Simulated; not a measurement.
## Nudged elastic band, with input and output: Ga6HN6 (charge −1) (part 3 of 3)

Continued. System: Ga6HN6 (defect cell, 13 atoms in the cell, total charge −1). Method: DFT PBE, scalar-relativistic, plane waves, PAW, no spin polarisation; cutoff 420 eV, 3×3×3 k-mesh, Gaussian smearing of 0.02 eV. The structure derives from a Materials Project entry. It belongs to a series of runs on one base structure; here: climbing-image band for the jump of H by 2.62 A.

Geometry of the input (Å; fractional positions):
```
0.0000  0.0000  -5.2432
4.8276  2.7872  0.0000
0.0000  -5.5744  0.0000
Ga 0.5010  0.6664  0.6664
Ga 0.5010  0.3336  -0.0000
Ga 0.5009  1.0000  0.3335
Ga 0.0008  0.3104  0.3104
Ga 0.0008  0.0000  0.6897
Ga 0.0008  0.6897  0.0000
N  0.1324  0.6459  0.6460
N  0.1324  0.3541  0.0000
N  0.1323  1.0000  0.3541
N  0.6216  0.3387  0.3387
N  0.6215  -0.0000  0.6612
N  0.6216  0.6613  -0.0000
H  0.8818  0.0000  -0.0001
```

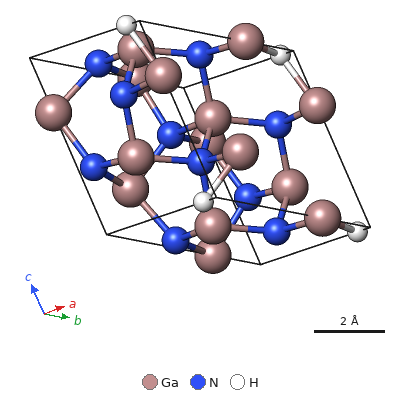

*The structure as given in the input (ball-and-stick view of the cell of the calculation, seen at an oblique angle). An atom can appear more than once, as a periodic image.*

Output, continued
```
--- Forces (eV/Å), atoms counted from 1 ---
  atom   1  Ga    -0.01073333     0.00628292    -0.02454562
  atom   2  Ga     0.01086150     0.00629090    -0.02446491
  atom   3  Ga     0.00005711    -0.01240217    -0.02450035
  atom   4  Ga    -0.00063780     0.00044164    -0.01101722
  atom   5  Ga     0.00000413    -0.00063596    -0.01104374
  atom   6  Ga     0.00065505     0.00044707    -0.01100134
  atom   7  N      0.00764524    -0.00447446     0.02599074
  atom   8  N     -0.00766769    -0.00447149     0.02594774
  atom   9  N     -0.00001352     0.00873580     0.02596151
  atom  10  N      0.00077710    -0.00048490     0.00219099
  atom  11  N     -0.00001625     0.00085327     0.00217026
  atom  12  N     -0.00087265    -0.00052123     0.00216079
  atom  13  H     -0.00005891    -0.00006139     0.02222631
  max |Σ_I F_I| component: 7.52e-5 eV/Å
--- Band table (eV; the first three rows and the last of 14) ---
  k-point 0: bands = ["-6.4235", "-5.6012", "-5.5926", "-5.5926", "-5.3183", "-5.3183", "-4.3680", "-4.3680", "-4.3188", "-4.3065", "-4.2131", "-4.1988", "-4.1988", "-4.1827", "-4.1663", "-4.1530", "-4.1530", "-4.0835", "-4.0835", "-3.9073", "-3.9073", "-3.8668", "-3.8448", "-3.8448", "-3.8236", "-3.7612", "-3.7612", "-3.7351", "-3.6993", "-3.6993", "-3.6406", "-2.5749", "-2.3298", "-2.3298", "-1.8927", "-1.8927", "2.3798", "3.0453", "3.8106", "3.8106", "4.3025", "4.3025", "4.3184", "6.0545", "6.3083", "6.3083", "6.7086", "6.7086", "6.8058", "8.4773", "8.4773", "9.3157", "9.6004", "9.6004", "10.1829", "11.9259", "13.5206", "14.5065", "15.8196", "16.4085", "16.4086", "16.6580", "16.6581", "17.9953", "17.9954", "18.2594", "18.2900", "18.9239"]
  k-point 1: bands = ["-6.0993", "-5.6742", "-5.6321", "-5.5205", "-5.3806", "-5.3450", "-4.3280", "-4.2994", "-4.2852", "-4.2738", "-4.2517", "-4.2206", "-4.1928", "-4.1776", "-4.1556", "-4.1224", "-4.1190", "-4.1163", "-4.0919", "-3.9441", "-3.9036", "-3.8883", "-3.8500", "-3.8332", "-3.7946", "-3.7770", "-3.7366", "-3.7204", "-3.7174", "-3.6977", "-3.6124", "-3.1791", "-2.6401", "-2.3329", "-2.0170", "-1.8615", "2.4767", "2.9654", "3.6753", "3.8138", "4.7186", "5.0718", "5.3074", "5.8295", "6.1995", "6.6073", "6.9355", "7.1911", "7.5006", "7.8768", "7.9445", "8.0497", "8.9961", "9.1290", "10.8726", "13.2499", "14.2291", "14.8095", "14.9522", "15.2006", "15.6986", "15.8675", "16.8793", "17.1291", "17.5844", "17.8809", "18.0492", "18.2711"]
  k-point 2: bands = ["-6.0993", "-5.6742", "-5.6321", "-5.5205", "-5.3806", "-5.3450", "-4.3280", "-4.2994", "-4.2852", "-4.2738", "-4.2517", "-4.2206", "-4.1928", "-4.1776", "-4.1556", "-4.1224", "-4.1190", "-4.1163", "-4.0919", "-3.9441", "-3.9036", "-3.8883", "-3.8500", "-3.8332", "-3.7946", "-3.7770", "-3.7365", "-3.7204", "-3.7174", "-3.6977", "-3.6124", "-3.1791", "-2.6401", "-2.3329", "-2.0170", "-1.8615", "2.4767", "2.9654", "3.6753", "3.8138", "4.7186", "5.0718", "5.3074", "5.8295", "6.1995", "6.6072", "6.9355", "7.1911", "7.5006", "7.8768", "7.9445", "8.0497", "8.9962", "9.1289", "10.8726", "13.2499", "14.2291", "14.8095", "14.9522", "15.2006", "15.6986", "15.8674", "16.8793", "17.1291", "17.5844", "17.8809", "18.0492", "18.2711"]
  k-point 13: bands = ["-5.6804", "-5.6616", "-5.6616", "-5.4429", "-5.3892", "-5.3892", "-4.2818", "-4.2818", "-4.2774", "-4.2657", "-4.2584", "-4.2584", "-4.1917", "-4.1496", "-4.1496", "-4.1453", "-4.1250", "-4.1250", "-4.0043", "-3.9334", "-3.9334", "-3.8668", "-3.8244", "-3.8244", "-3.7702", "-3.7702", "-3.7301", "-3.6920", "-3.6920", "-3.5998", "-3.3094", "-3.2898", "-3.2898", "-2.5564", "-2.5564", "-2.4985", "2.5833", "3.6112", "3.6112", "4.0944", "4.7788", "4.7788", "6.0253", "6.1993", "6.1994", "7.4589", "7.4589", "7.4945", "7.9891", "7.9891", "8.0659", "8.4194", "8.4194", "8.5802", "9.8508", "13.4186", "13.5119", "13.5119", "14.7970", "14.7970", "15.8145", "16.3329", "16.3330", "16.5158", "17.1762", "17.1763", "18.3456", "18.9558"]
this run last wrote the band of iteration 5 to [file]
--- NEB band (5 images, 5 band iterations, 125 SCF iterations) ---
  forward barrier  = 1.146402 eV
  backward barrier = 1.146402 eV
  lagrangian_above_aufbau_ev (what the smearing adds, to first order; not taken off the barriers): saddle image -0.000000 eV, end points -0.000000 and -0.000000 eV
  climbing image's point = of an order that was not read
  energies are F+E_penalty+E_count in eV, relative to image 0
  image     s (Å)  Δ vs image 0  max|band force component| (eV/Å)
      0    0.0000      0.000000                                 —
      1    0.6376      0.629695                          1.672e-2
  *   2    1.2754      1.146402                          2.845e-2
      3    1.9807      0.629058                          1.645e-2
      4    2.6862     -0.000000                                 —
  climbing-image geometry (image 2):
  cell:  # Å, volume = 141.0970 Å³
    - [0.0, 0.0, -5.2431684262]
    - [4.827556226, 2.7871908866, 0.0]
    - [1.0e-10, -5.5743817732, 0.0]
  atoms:
    - { symbol: Ga, position: [0.5070660413961945, 0.694038554041309, 0.6940246863757702] }
    - { symbol: Ga, position: [0.5070676497268077, 0.3059841999964425, -2.4607535380749557e-6] }
    - { symbol: Ga, position: [0.507066493623167, 1.0000114083974265, 0.30596994014942047] }
    - { symbol: Ga, position: [-0.00651519370077447, 0.3369413072139927, 0.3369279932119657] }
    - { symbol: Ga, position: [-0.006515969168458373, 1.2146939516697383e-5, 0.6630701447837323] }
    - { symbol: Ga, position: [-0.006515097957357838, 0.6630829565287772, -1.1649962412541015e-6] }
    - { symbol: N, position: [0.1254984303606732, 0.6721258140185865, 0.6721113782200925] }
    - { symbol: N, position: [0.12549835006365923, 0.3278988172758556, -2.1155140101369874e-6] }
    - { symbol: N, position: [0.12549812280798064, 1.0000123187590289, 0.32788379493820236] }
    - { symbol: N, position: [0.6221252155609367, 0.37256923820302085, 0.37255460415264074] }
    - { symbol: N, position: [0.6221247268306285, 1.1733427752824466e-5, 0.6274393851732781] }
    - { symbol: N, position: [0.622124611600298, 0.62745593707698, -2.8988853003619752e-6] }
    - { symbol: H, position: [0.6541963827562453, 1.4134971310537893e-5, -3.718606012568447e-6] }
```

The last band as extended XYZ (Å, eV, eV/Å)
```
13
Lattice="0.0000 0.0000 -5.2432 4.8276 2.7872 0.0000 0.0000 -5.5744 0.0000" Properties=species:S:1:pos:R:3:forces:R:3 image=0 energy=-25010.07205
Ga    3.2173   -1.8575   -2.6267    0.0048  -0.0002   0.0069
Ga    1.6103    0.9297   -2.6268   -0.0057  -0.0020   0.0077
Ga    4.8275    0.9282   -2.6265    0.0011   0.0024   0.0068
Ga    1.4983   -0.8650   -0.0041   -0.0008   0.0016  -0.0143
Ga    0.0000   -3.8447   -0.0040    0.0005   0.0011  -0.0144
Ga    3.3294    1.9222   -0.0041    0.0005   0.0008  -0.0155
N     3.1184   -1.8004   -0.6940    0.0054  -0.0040   0.0039
N     1.7093    0.9868   -0.6940   -0.0051  -0.0032   0.0040
N     4.8276    0.8136   -0.6937   -0.0005   0.0067   0.0030
N     1.6351   -0.9440   -3.2590   -0.0006   0.0006   0.0015
N     0.0000   -3.6860   -3.2587    0.0001  -0.0021  -0.0001
N     3.1924    1.8433   -3.2590    0.0006   0.0004   0.0019
H     0.0001    0.0005   -4.6234   -0.0004  -0.0021   0.0088
13
Lattice="0.0000 0.0000 -5.2432 4.8276 2.7872 0.0000 0.0000 -5.5744 0.0000" Properties=species:S:1:pos:R:3:forces:R:3 image=1 energy=-25009.44236
Ga    3.2977   -1.9039   -2.6529   -0.1130   0.0652   0.1352
Ga    1.5299    0.8833   -2.6529    0.1130   0.0652   0.1352
Ga    4.8276    1.0207   -2.6529    0.0000  -0.1304   0.1352
Ga    1.5531   -0.8966    0.0234   -0.1825   0.1055   0.0972
Ga    0.0000   -3.7810    0.0234    0.0000  -0.2106   0.0971
Ga    3.2745    1.8906    0.0234    0.1824   0.1054   0.0972
N     3.1958   -1.8450   -0.6798   -0.1107   0.0638   0.0509
N     1.6318    0.9422   -0.6797    0.1109   0.0640   0.0503
N     4.8276    0.9030   -0.6798   -0.0001  -0.1279   0.0510
N     1.7314   -0.9995   -3.2489   -0.1624   0.0936   0.1546
N     0.0000   -3.5751   -3.2489   -0.0001  -0.1873   0.1547
N     3.0962    1.7877   -3.2489    0.1635   0.0944   0.1539
H     0.0002    0.0002   -4.0441   -0.0010  -0.0008  -1.3125
13
Lattice="0.0000 0.0000 -5.2432 4.8276 2.7872 0.0000 0.0000 -5.5744 0.0000" Properties=species:S:1:pos:R:3:forces:R:3 image=2 energy=-25008.92565
Ga    3.3505   -1.9343   -2.6586   -0.0107   0.0063  -0.0245
Ga    1.4772    0.8528   -2.6586    0.0109   0.0063  -0.0245
Ga    4.8276    1.0816   -2.6586    0.0001  -0.0124  -0.0245
Ga    1.6266   -0.9390    0.0342   -0.0006   0.0004  -0.0110
Ga    0.0001   -3.6962    0.0342    0.0000  -0.0006  -0.0110
Ga    3.2011    1.8481    0.0342    0.0007   0.0004  -0.0110
N     3.2447   -1.8733   -0.6580    0.0076  -0.0045   0.0260
N     1.5830    0.9139   -0.6580   -0.0077  -0.0045   0.0259
N     4.8276    0.9595   -0.6580    0.0000   0.0087   0.0260
N     1.7986   -1.0383   -3.2619    0.0008  -0.0005   0.0022
N     0.0001   -3.4976   -3.2619    0.0000   0.0009   0.0022
N     3.0291    1.7489   -3.2619   -0.0009  -0.0005   0.0022
H     0.0001    0.0001   -3.4301   -0.0001  -0.0001   0.0222
13
Lattice="0.0000 0.0000 -5.2432 4.8276 2.7872 0.0000 0.0000 -5.5744 0.0000" Properties=species:S:1:pos:R:3:forces:R:3 image=3 energy=-25009.44300
Ga    3.3310   -1.9231   -2.6386   -0.0229   0.0133  -0.0367
Ga    1.4967    0.8641   -2.6386    0.0228   0.0132  -0.0366
Ga    4.8276    1.0591   -2.6386    0.0000  -0.0265  -0.0367
Ga    1.6371   -0.9451    0.0192    0.0058  -0.0033  -0.1170
Ga    0.0001   -3.6841    0.0192    0.0000   0.0067  -0.1170
Ga    3.1906    1.8421    0.0192   -0.0058  -0.0033  -0.1169
N     3.2361   -1.8683   -0.6476   -0.0146   0.0084  -0.0799
N     1.5916    0.9189   -0.6476    0.0146   0.0084  -0.0799
N     4.8276    0.9495   -0.6476    0.0000  -0.0169  -0.0799
N     1.7726   -1.0233   -3.2991   -0.0537   0.0310  -0.1563
N     0.0001   -3.5276   -3.2991    0.0000  -0.0620  -0.1563
N     3.0551    1.7639   -3.2991    0.0537   0.0310  -0.1564
H     0.0001    0.0000   -2.7095    0.0000   0.0000   1.1694
13
Lattice="0.0000 0.0000 -5.2432 4.8276 2.7872 0.0000 0.0000 -5.5744 0.0000" Properties=species:S:1:pos:R:3:forces:R:3 image=4 energy=-25010.07205
Ga    3.3294   -1.9223   -2.6256    0.0010   0.0000  -0.0155
Ga    1.4980    0.8648   -2.6256    0.0012   0.0001  -0.0144
Ga    4.8275    1.0571   -2.6257    0.0010   0.0016  -0.0143
Ga    1.6103   -0.9297   -0.0052   -0.0046   0.0039   0.0077
Ga    0.0000   -3.7150   -0.0051    0.0022  -0.0043   0.0069
Ga    3.2176    1.8577   -0.0049    0.0027   0.0002   0.0068
N     3.1925   -1.8431   -0.6375    0.0006  -0.0003   0.0019
N     1.6354    0.9442   -0.6371   -0.0017  -0.0012  -0.0001
N     4.8276    0.8991   -0.6374    0.0002   0.0008   0.0015
N     1.7092   -0.9869   -3.3156   -0.0053   0.0028   0.0040
N     0.0000   -3.6008   -3.3156   -0.0007  -0.0067   0.0039
N     3.1184    1.8003   -3.3153    0.0055   0.0038   0.0030
H     0.0005    0.0002   -2.0018   -0.0021  -0.0007   0.0088
```

Timing: a run of the PBE path search behind this (13 atoms in its input) took 75 s on 4 threads of Arm Neoverse V2, with a peak memory of 0.9 GiB. Command: `dft run input.yaml --threads 4 --pin off --max-ram 10240MiB --backend cpu --events-out ev --progress --plain --runs-dir out`. The host was shared, so the time is rough. The program was a development build.
